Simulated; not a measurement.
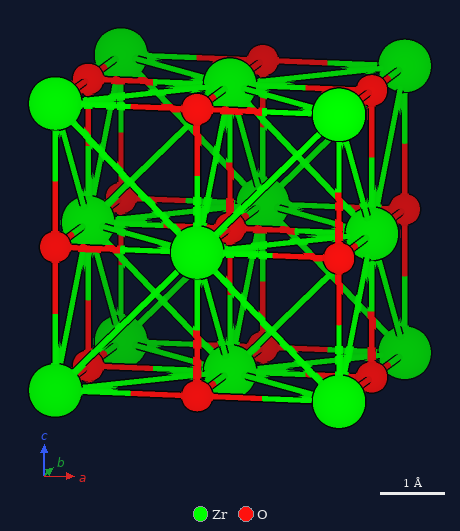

The starting point is a symmetric starting cell of ZrO. A ball-and-stick model of the conventional cell (4 times the calculation's cell), seen slightly off an axis. Lengths and directions refer to the drawn axes.

The calculation used DFT PBE, scalar-relativistic, plane waves, PAW. Set-up: plane-wave cutoff 420 eV; k-point mesh 16 × 16 × 16; occupations gaussian; smearing width 0.1 eV; no spin polarisation.

Now this is done to it. All lengths are scaled by −1.6 % (volume −4.6 %), the atoms keeping their fractional coordinates. No relaxation follows. The starting cell wasn't computed here and needn't be at equilibrium, so the pressure needn't be due to the change alone.

Input
```yaml
crystal:
  lattice:
    - [0.0, 2.2738947, 2.2738947]
    - [2.2738947, 0.0, 2.2738947]
    - [2.2738947, 2.2738947, 0.0]
  atoms:
    - { symbol: Zr, position: [0.0, 0.0, 0.0] }
    - { symbol: O, position: [0.5, 0.5, 0.5] }
basis:
  ecutwfc: 420
kpoints:
  mp_grid: { grid: [16, 16, 16] }
hamiltonian:
  xc: pbe
scf:
  occupations: { method: gaussian, width: 0.1 }
output:
  forces: true
  stress: true
  eigenvalues: true
```

Run as
```bash
dft run input.yaml --threads 1 --pin off --max-ram 1331MiB --backend cpu --events-out ev --progress --plain --runs-dir out
```

Question: Predict the response.

Answer: Some distances before and after: Zr–Zr 3.267 → 3.216 Å, O–Zr 2.310 → 2.274 Å. The space group stays Fm-3m (No. 225). The pressure is 6.6 GPa (not all of it need come from the change, since the unchanged cell can be under pressure at this level too). All forces vanish by symmetry.

The changed structure in the same view:

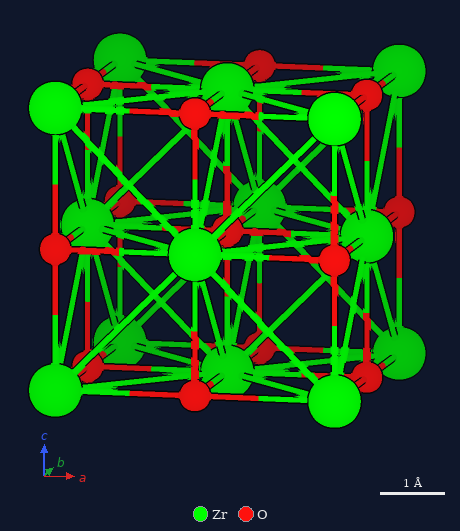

Cost: the PBE single point behind this (2 atoms in its input) took 6.9 s on one thread (processor not recorded). The program was a development build.
